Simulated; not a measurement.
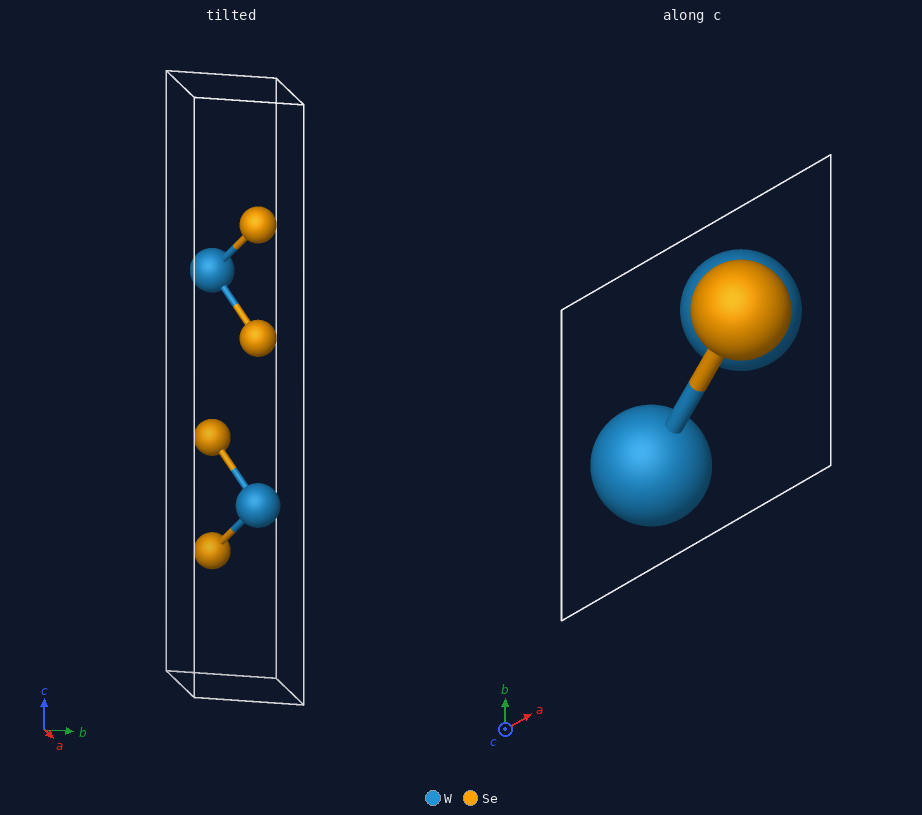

A ball-and-stick rendering, viewed slightly off an axis and along the c axis. The wireframe shows the simulation cell.

The material is WSe₂. With Z = 2, the cell contains 2 W, 4 Se. W bonds to six Se in a trigonal prismatic arrangement. Each Se has three W in a trigonal pyramidal arrangement. Not all metal-metal contacts are counted. The bonds build WSe2 layers parallel to (001).

The cell started as a structure as deposited in the Crystallography Open Database. The cell was then strained or its atoms displaced on purpose. It was run through an electronic-structure code as a DFT input.

The PBEsol single point behind this (6 atoms in its input) needed 7.1 s on 2 threads of AMD EPYC 7R43 (Zen 3), with a peak memory of 0.58 GiB. The host was shared, so the time is rough. The program was a development build.
